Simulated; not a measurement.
# Run report: ZrO2, single-point calculation

ZrO2 (Fm-3m, 3 atoms in the cell), computed with DFT, PBE, plane waves, PAW, no spin polarisation.

The structure derives from an entry of the Crystallography Open Database. Figures and captions count atoms from 1; the log counts them from 0 in places.

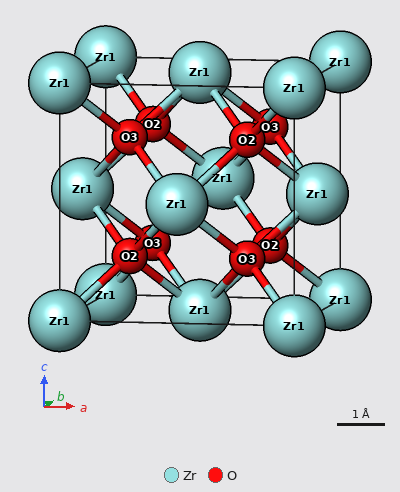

Fig. 1: The structure as given in the input (ball-and-stick view of the cell 4 times as large as that of the calculation, set on its symmetry axes, seen slightly off an axis; atoms are numbered from 1 in the order of the input).

**Input**
```yaml
crystal:
  lattice:
    - [0.0, 2.5578981887, 2.5578981887]
    - [2.5578981887, 0.0, 2.5578981887]
    - [2.5578981887, 2.5578981887, 0.0]
  atoms:
    - { symbol: Zr, position: [0.0, 0.0, 0.0] }
    - { symbol: O, position: [0.25, 0.25, 0.25] }
    - { symbol: O, position: [0.75, 0.75, 0.75] }
basis:
  ecutwfc: 420
kpoints:
  mp_grid: { grid: [8, 8, 8], shift: [0.5, 0.5, 0.5] }
hamiltonian:
  xc: pbe
scf:
  occupations: { method: fixed }
  convergence: { dr2_threshold: 1.0e-09 }
output:
  forces: true
  eigenvalues: true
  stress: true
```

Run on 1 thread of AMD EPYC (Zen 5), 32 GiB of memory available, shared host.

Launched with:
```bash
dft run input.yaml --threads 1 --pin off --max-ram 3072MiB --backend cpu --events-out ev --progress --plain --runs-dir out
```

**Log**
```
Warning: crystal.symmetry: narrowed to the stabiliser of the k-point mesh — unitary ops 48 → 12; excluded 36 operations that carry a point of the 8×8×8 mesh (shift [0.5, 0.5, 0.5]) off the mesh (the run samples exactly the mesh kpoints.mp_grid names, as under crystal.symmetry.detect: false, and its converged state has the mesh's symmetry, not the crystal's; ε∞, the Born charges and the force constants of a linear response (`dielectric:` by the response, `phonons.method: dfpt`) are averaged over those of the crystal's operations that the state keeps within a tolerance, where `mesh_tensors`, `unaveraged_element` or `gamma_mean_max_change_ev_ang2` stands beside them; a row that `dielectric.field_direction` solves alone is averaged likewise, with nothing beside; a Γ-centred mesh of equal divisions is mapped onto itself by every operation and keeps the whole group, as does a half-shifted one under kpoints.further_shifts: images)
Warning: output.stress: scf.convergence.dr2_threshold = 1e-9 eV is looser than the 3e-10 eV advised for a printed stress (1e-10 eV for each atom of the cell: 3). What an SCF threshold leaves in a stress goes as its square root, and in the free energy as the threshold itself, and one threshold admits the most on a small cell: of the crystals measured, under no hybrid functional and no lock of the moments, on runs that ended without the residual-converged pass, on stresses that held no estimate of that error, the worst erred by over 100 MPa in a component at 1e-7 eV an atom and by under 5 at 1e-10. Set scf.convergence.dr2_threshold to 3e-10 eV or tighter. The threshold is an SCF's pass mark: one that does not reach it within its budget of iterations ends unconverged, or closes short of it on a stop that the run arms, and scf.convergence.dr2_threshold's page says what that costs each kind of run
Engine: dft, x86_64-unknown-linux-gnu
Pseudopotentials: kind: paw
Pseudopotential: Zr, paw, valence charge 12, recommended cutoff 420 eV (normal), Zr.paw
Pseudopotential: O, paw, valence charge 6, recommended cutoff 420 eV (normal), O.paw
Functional definition: PBE
  parameter kappa = 0.804
  parameter beta = 0.06672455060314922
  exchange = pbe_x(kappa = kappa, mu = beta*pi^2/3)
  correlation = pbe_c(beta = beta)
Crystal: 3 atoms, lattice volume = 33.472 Å³
Basis set: ecut = 420 eV, 645 PW (Γ), exchange–correlation on 50×50×50 points (8 copies of the dense FFT grid, shifted against one another)
Bands: 16, of which v1, the nominal top of the filled ones, is band 12 counted from 1 (11 counted from 0)
Symmetry: 12 space group operations
k-points: 60 of 512
Non-local potential: Zr, projectors of the file, l = 0: 3, l = 1: 2, l = 2: 2, l = 3: 2
Non-local potential: O, projectors of the file, l = 0: 2, l = 1: 2, l = 2: 1
PAW form: soft (Blöchl's): semilocal exchange-correlation on the pseudo side does not see the compensation charge
PAW one-centre angular grid: Zr, 590 points (default); XC on 64 Gauss nodes
PAW one-centre angular grid: O, 110 points (default); XC on 64 Gauss nodes
Initial density: superposition of atomic densities (neutral atoms: chi_scale 0, normalization atom), corrected by the library's trained network
Initial wavefunctions: pseudopotential atomic-orbital guess
Functional: x = pbe(κ = 0.804, μ = 0.2195149727645171), c = pbe(β = 0.06672455060314922)
SCF iter   1: F=—  HF=-5323.820939 eV  |F-HF|=—  |Δ(HF+E_count)|=         —  Δρ=2.16e-3  dr2=1.08e-3  ethr=1.77e-3  ⟨swp⟩=4.0  Hψ=4201  notcnv=0  defer=120
preconditioner: auto → none  [insulator: Δε(μ)=3.522 eV  Ē_g=17.154 eV  n_scr=14 (ndim 8)  ℏωp=30.1 eV  f_vac=0.025  ε∞_Penn≈4.1]
SCF iter   2: F=—  HF=-5323.820302 eV  |F-HF|=—  |Δ(HF+E_count)|=   6.37e-4  Δρ=1.47e-3  dr2=5.83e-4  ethr=4.50e-6  ⟨swp⟩=2.0  Hψ=2277  notcnv=0  defer=120
SCF iter   3: F=—  HF=-5323.820184 eV  |F-HF|=—  |Δ(HF+E_count)|=   1.18e-4  Δρ=5.63e-4  dr2=1.90e-5  ethr=2.43e-6  ⟨swp⟩=2.0  Hψ=1439  notcnv=0  defer=120
SCF iter   4: F=—  HF=-5323.820337 eV  |F-HF|=—  |Δ(HF+E_count)|=   1.52e-4  Δρ=1.52e-4  dr2=1.46e-6  ethr=7.92e-8  ⟨swp⟩=2.0  Hψ=1485  notcnv=0  defer=48
SCF iter   5: F=—  HF=-5323.820344 eV  |F-HF|=—  |Δ(HF+E_count)|=   7.16e-6  Δρ=1.36e-5  dr2=1.61e-8  ethr=6.07e-9  ⟨swp⟩=2.0  Hψ=1680  notcnv=0  defer=4
SCF iter   6: F=—  HF=-5323.820344 eV  |F-HF|=—  |Δ(HF+E_count)|=   5.46e-8  Δρ=2.85e-6  dr2=2.00e-9  ethr=4.17e-12  ⟨swp⟩=7.1  Hψ=4704  notcnv=0
SCF iter   7: F=-5323.820344 eV  HF=-5323.820344 eV  |F-HF|=6.00e-11  |Δ(HF+E_count)|=  1.71e-10  Δρ=8.63e-7  dr2=1.50e-10  ethr=4.17e-12  ⟨swp⟩=4.0  Hψ=2999  notcnv=0
SCF 1 converged in 7 iterations: F = -5323.820344 eV  dr2 = 1.50e-10
  greatest PAW one-centre occupation: 0.995 electrons in one spin orbital (limit 2), on the Zr atom at site 0 (counted from 0), in its partial waves of l = 0
SCF converged after 7 iterations
Free energy (F): -5323.820344 eV
Harris-Foulkes:  -5323.820344 eV  (|F-HF|=6.00e-11)
Internal energy: -5323.820344 eV  (E = F + TS)
E sigma→0 (E₀):  -5323.820344 eV
Fermi energy:    11.813469 eV
--- Per-component energies (eV) ---
  E_band       = -66.645318
  E_kinetic    = 686.593347
  E_local      = -1151.658586  (includes V_loc(G=0)·N_el)
  E_nonlocal   = 171.102540
  E_hartree    = 379.847666
  E_xc         = -311.769675
  E_vxc        = -382.580494  (∫ρ·V_xc dr)
  E_paw        = -3268.712409  (= ΣΔE_a)
  E_vpaw       = -149.802221  (= ΣTr[D̂ρ^β])
  E_aug_tail   = 0.004986  (compensation charges beyond the density's cutoff)
  E_ewald      = -1829.228212
  E_smearing   = -0.000000  (= −TS)
  E_closure    = 0.000000  (closes the sum)
  Σ components = -5323.820344   (vs F -5323.820344, Δ=0.00e0)
--- Forces (eV/Å), atoms counted from 1 ---
  atom   1  Zr    -0.00000000    -0.00000000    -0.00000000
  atom   2  O     -0.00001520    -0.00001520    -0.00001520
  atom   3  O      0.00001520     0.00001520     0.00001520
  max |Σ_I F_I| component: 5.78e-19 eV/Å
--- Stress (GPa, compression-positive) ---
        0.008843      -0.000817      -0.000817
       -0.000817       0.008843      -0.000817
       -0.000817      -0.000817       0.008843
  P = ⅓ Tr σ = 0.0088 GPa (0.088 kbar)
--- Band table (eV; the first three rows and the last of 60) ---
  k-point 0: bands = ["-36.2450", "-14.0909", "-14.0661", "-14.0661", "-6.1635", "-3.7542", "6.8014", "6.8014", "6.8697", "11.2797", "11.3032", "11.3032", "15.3032", "15.3032", "18.5173", "20.9334"]
  k-point 1: bands = ["-36.2369", "-14.2137", "-14.0914", "-14.0738", "-5.8987", "-3.9403", "6.9584", "7.0134", "7.4065", "10.6703", "10.7942", "11.3455", "15.5088", "15.7154", "19.0022", "20.4178"]
  k-point 2: bands = ["-36.2212", "-14.4436", "-14.1232", "-14.0967", "-5.4487", "-4.1951", "7.2865", "7.4286", "8.4139", "9.9402", "10.2658", "10.9812", "15.8081", "16.0795", "18.5030", "20.0994"]
  k-point 59: bands = ["-36.2008", "-14.6675", "-14.2068", "-14.1389", "-5.1243", "-4.1795", "7.5442", "7.9830", "8.9054", "9.8872", "10.0529", "10.6864", "15.8379", "16.0609", "17.8669", "19.6620"]
```

**Key numbers**

- outcome: converged
- space group (tolerance 0.01 Å): Fm-3m (225)
- electrons treated: 24
- free energy: −5323.8203 eV
- Fermi energy: 11.813 eV
- gap on the k-point mesh: 3.49 eV
- pressure: 0.01 GPa
- largest force (length of the vector): under 0.001 eV/Å
- wall time: 0.66 s
- peak memory: 0.38 GiB

**Notes**

Settings chosen away from the usual ones: scf.convergence.dr2_threshold set to 1e-09; kpoints.mp_grid.shift set to [0.5, 0.5, 0.5]. Warnings of the run: the SCF threshold is looser than advised for the printed stress; the k-point mesh lowers the symmetry that the run can use.
